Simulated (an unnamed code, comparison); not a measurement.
System: BN (hexagonal layered), space group P6_3/mmc (No. 194).

Starting cell:
```
CELL_PARAMETERS angstrom
2.49824 0.00000 0.00000
-1.24912 2.16354 0.00000
0.00000 0.00000 6.63570
ATOMIC_POSITIONS crystal
B 0.33333 0.66667 0.25000
B 0.66667 0.33333 0.75000
N 0.33333 0.66667 0.75000
N 0.66667 0.33333 0.25000
```

Computed with the unnamed code: density functional and related methods for the ideal system with static nuclei, beside a published experiment.

The measurement: FTIR reflectance with transfer-matrix fit; 900 nm exfoliated flake on BaF2, high pressure/high temperature grown crystal.

Settings: LDA: 420 eV, k mesh 12×12×4, own relaxed cell; PBE+D3(BJ): 420 eV, k mesh 12×12×4, own relaxed cell; PBEsol: 420 eV, k mesh 12×12×4, own relaxed cell; r2SCAN+D3(BJ): 500 eV, k mesh 12×12×4, own relaxed cell; r2SCAN: 500 eV, k mesh 12×12×4, own relaxed cell.

Where a cell is printed it is the start; the values come from the cell relaxed at the level named.

Describe the result: the phonon frequency (A2u no.1) by several levels of theory beside the measured value. The cases: LDA; PBE+D3(BJ); PBEsol; r2SCAN+D3(BJ); r2SCAN.

The measured value is 760 cm⁻¹. Nearest: r2SCAN+D3(BJ). From nearest to farthest: r2SCAN+D3(BJ) 764.0 (+0.5 %); PBEsol 754.2 (−0.8 %); LDA 751.5 (−1.1 %); r2SCAN 774.8 (+1.9 %); PBE+D3(BJ) 742.5 (−2.3 %) (values in cm⁻¹). The measurement lies within the span of the levels.

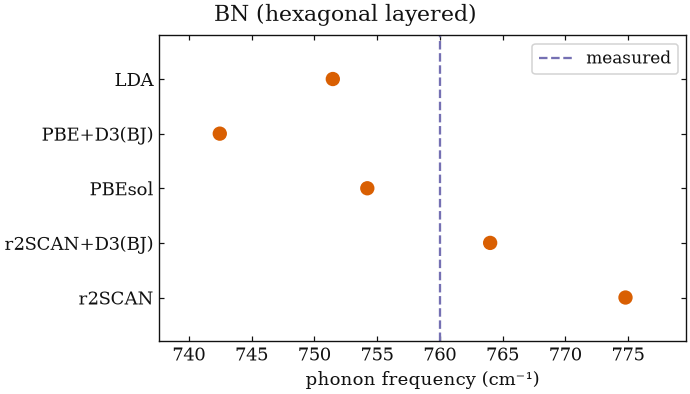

Caveats: about the measurement: Fit parameter from reflectance of an exfoliated flake on a substrate; printed axis labels appear swapped; about the measurement and the calculation: same out-of-plane infrared mode, assigned to c by the lower Reststrahlen band; harmonic against a fitted oscillator frequency; runs made as convergence tests (coarser mesh, lower cutoff, thinner slab) are left out here.

Notes kept with the whole set of runs made for this paper; some concern runs or levels that aren't shown here:
- Warning in the output of r2SCAN+D3(BJ) gamma on 12×12×4: Warning: the engine holds no damping parameters fitted to this dispersion correction and functional, so the run takes those fitted to r2scan beside the three-body term, which d3bj leaves out (hamiltonian.dispersion, under Limitations)
- Warning in the output of PBE+D3(BJ), cutoff lowered to 240 eV gamma on 12×12×4: Warning: basis.ecutwfc = 240 eV is below the records' recommended 420 eV, and the density's cutoff is lower with it unless basis.ecutrho_ratio is high enough to keep the records' density cutoff: compare with a run at a higher cutoff
- Warning in the output of PBE+D3(BJ), coarse k mesh gamma on 6×6×2: WARN: field response: ε∞ stands inside a basis, on 6×6×2 points; the force constants stand on the 6×6×2 k-mesh, whose period is 13.00 times the interband length at k = (0.0000, -0.5000, 0.0000), direct gap 4.698 eV, under 14: take them and everything formed from them as unconverged, and compare with a denser kpoints.mp_grid
- The levels marked 'coarse k mesh' or 'cutoff lowered' are unconverged on purpose, to show what the saving costs.
- The runs used are flagged as follows: the dispersion damping is borrowed from a related functional (r2SCAN+D3(BJ) gamma on 12×12×4); the cutoff lies below the one recommended for the datasets (PBE+D3(BJ), cutoff lowered to 240 eV gamma on 12×12×4); the k mesh is coarse for the response to a field (PBE+D3(BJ), coarse k mesh gamma on 6×6×2).
- A check of the database entry that serves as start cell says: an axis about 0.4 % short against later determinations. It is no reference to that extent; relaxed levels don't depend on it.
- In the response runs with D3(BJ) the weights of each atom's dispersion references are held at those of the relaxed crystal, so the change of the C6 coefficients with coordination enters the force constants only in part.
- Finished on this crystal but giving none of the quantities compared: G0W0 on PBE, dielectric-dependent PBE0, r2SCANh, Hartree-Fock, LC-wPBE.

Timing: 20 of the runs behind this (unnamed code) needed 1.4 s to 14 min of wall time each (median 14 s), on 1 to 4 threads of various AMD EPYC and Arm Neoverse processors (where recorded). For example: r2SCAN+D3(BJ) cell relaxation (4 atoms), 3.5 s on 2 threads; PBE+D3(BJ) cell relaxation (3 runs, 4 atoms), 1.4 to 6 s each on one thread; PBEsol cell relaxation (4 atoms), 8 s on one thread; PBE cell relaxation (4 atoms), 23 s on one thread; r2SCAN+D3(BJ) phonon run, 51 s on 2 threads; PBEsol phonon run, 6.6 min on one thread. Launch command of the longest: `dft run input.yaml --threads 1 --pin off --max-ram 2560MiB --backend cpu --events-out ev --progress --plain --runs-dir out`. Each time covers all that its run computed. Some hosts were shared, so the times are rough. The unnamed code was a development build.
